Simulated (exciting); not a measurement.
# Energy of InRh along an even scaling of the cell

System: InRh (Pm-3m, 2 atoms in the cell).
Method: Kohn-Sham DFT of a periodic cell, PBEsol, all-electron LAPW+lo, shipped species files, no spin polarisation (exciting sodium).

The 7 runs differ only in the geometry, by an even scaling of the cell at fixed fractional positions. The structure derives from an entry of the Crystallography Open Database.

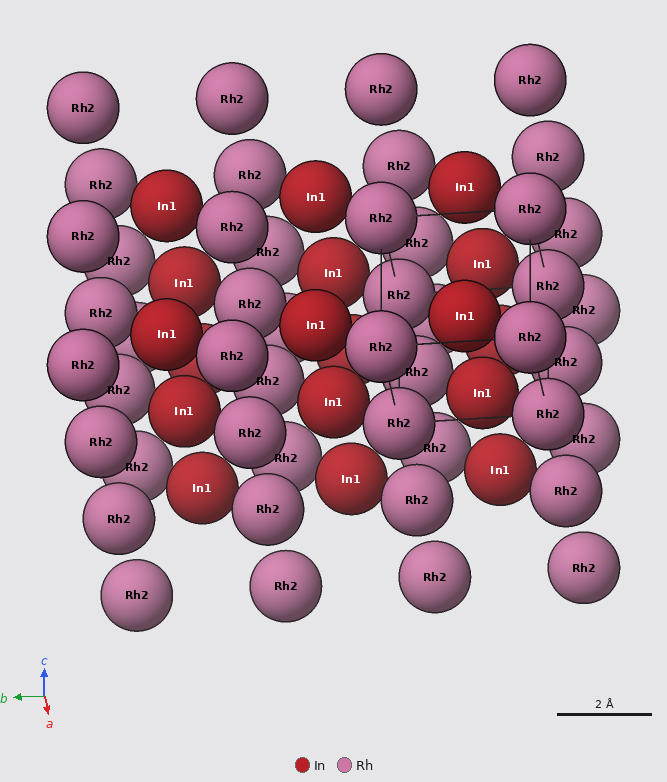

Figure 1. The structure of run 4 (spheres-only view of the cell of the calculation, repeated 3 × 3 × 2, seen at an oblique angle; atoms are numbered from 1 in the order of the input).

### Input of run 4
```
<input>
  <title>InRh</title>
  <structure speciespath="./" tshift="false">
    <crystal scale="1">
      <basevect>6.039564694304 0.000000000000 0.000000000000</basevect>
      <basevect>0.000000000000 6.039564694304 0.000000000000</basevect>
      <basevect>0.000000000000 0.000000000000 6.039564694304</basevect>
    </crystal>
    <species speciesfile="In.xml" rmt="2.3">
      <atom coord="0.500000000000 0.500000000000 0.500000000000"/>
    </species>
    <species speciesfile="Rh.xml" rmt="2.3">
      <atom coord="0.000000000000 0.000000000000 0.000000000000"/>
    </species>
  </structure>
  <groundstate do="fromscratch" ngridk="8 8 8" rgkmax="9" gmaxvr="14" lmaxapw="10" lmaxmat="10" lmaxvr="8" xctype="GGA_PBE_SOL" stype="Fermi Dirac" swidth="0.00183747" nempty="14" ValenceRelativity="iora*" epsengy="1e-05" epspot="1e-05" maxscl="60" tforce="true" outputlevel="normal"/>
  <properties>
    <chargedensityplot>
      <plot3d>
        <box grid="16 16 16">
          <origin coord="0 0 0"/>
          <point coord="1 0 0"/>
          <point coord="0 1 0"/>
          <point coord="0 0 1"/>
        </box>
      </plot3d>
    </chargedensityplot>
    <elfplot>
      <plot3d>
        <box grid="16 16 16">
          <origin coord="0 0 0"/>
          <point coord="1 0 0"/>
          <point coord="0 1 0"/>
          <point coord="0 0 1"/>
        </box>
      </plot3d>
    </elfplot>
    <exccplot>
      <plot3d>
        <box grid="16 16 16">
          <origin coord="0 0 0"/>
          <point coord="1 0 0"/>
          <point coord="0 1 0"/>
          <point coord="0 0 1"/>
        </box>
      </plot3d>
    </exccplot>
  </properties>
</input>
```

Command:
```bash
OMP_NUM_THREADS=1 exciting_smp
```

Lattice vectors (Å) and fractional positions of run 4:
```
   3.196000    0.000000    0.000000
   0.000000    3.196000    0.000000
   0.000000    0.000000    3.196000
In  0.500000  0.500000  0.500000
Rh  0.000000  0.000000  0.000000
```

Run 3 has the same physical settings and fractional positions; its lattice vectors (Å) are:
```
   3.174550    0.000000    0.000000
   0.000000    3.174550    0.000000
   0.000000    0.000000    3.174550
```

### Results, with one run withheld

```csv
run,volume per atom (Å³),"free energy per atom, from the lowest run given (meV)"
1,15.343,28.39
2,15.670,10.63
3,15.996,?
4,16.323,0.00
5,16.649,5.68
6,16.976,17.58
7,17.302,34.18
```

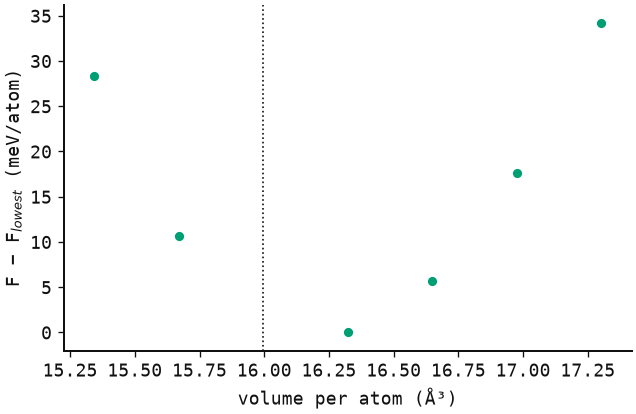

Figure 2. Free energy per atom of the runs given; the dotted line marks run 3.

Estimate the energy of run 3 from the others.

A cubic polynomial in V^(−2/3) (the Birch–Murnaghan form), fitted to the 6 runs given, misses them by at most 0.21 meV per atom. With x = V^(−2/3) − 0.15522 Å⁻², it reads F = 0.386 − 1411.7 x + 8.0476e+05 x² + 3.5085e+06 x³ (meV per atom). At run 3 it gives 1.43 meV per atom, and the run itself gives 1.21. The fit has its minimum at 16.215 Å³ per atom, where V d²F/dV² gives 174 GPa: the bulk modulus at this level, since symmetry fixes the shape and the positions.

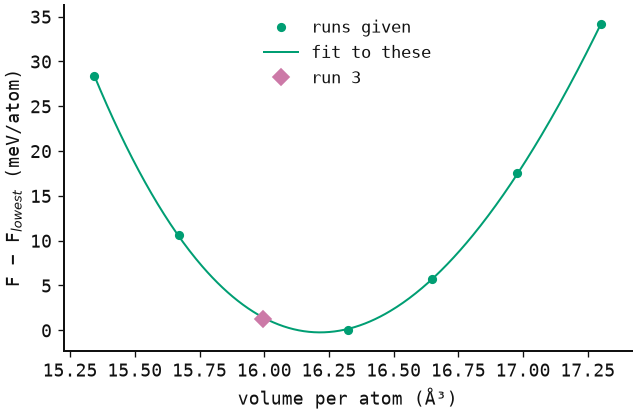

Figure 3. The fit and the withheld run.

### Some lines of the output (run 3)
```
[...]
 DOS at Fermi energy (states/Ha/cell)       :        37.33064771
 Absolute change in total energy   (target) :  0.316213E-03  ( 0.100000E-04)
 Total energy                               :    -10663.54131901
 Fermi energy                               :         0.40948085
 DOS at Fermi energy (states/Ha/cell)       :        37.33067451
 Absolute change in total energy   (target) :  0.152747E-04  ( 0.100000E-04)
 Total energy                               :    -10663.54131247
 DOS at Fermi energy (states/Ha/cell)       :        37.33066809
 Absolute change in total energy   (target) :  0.653405E-05  ( 0.100000E-04)
 Total energy                               :    -10663.54131200
 DOS at Fermi energy (states/Ha/cell)       :        37.33066740
 Absolute change in total energy   (target) :  0.473678E-06  ( 0.100000E-04)
 Total energy                               :    -10663.54131323
 DOS at Fermi energy (states/Ha/cell)       :        37.33066888
```

Wall-clock times with 2 atoms in the input: PBEsol equation of state (6 runs), 60 to 94 s each; PBEsol single point, 1.7 min. They ran on one thread of Arm Neoverse V1. Each time covers all that its run computed. The hosts were shared, so the times are rough.
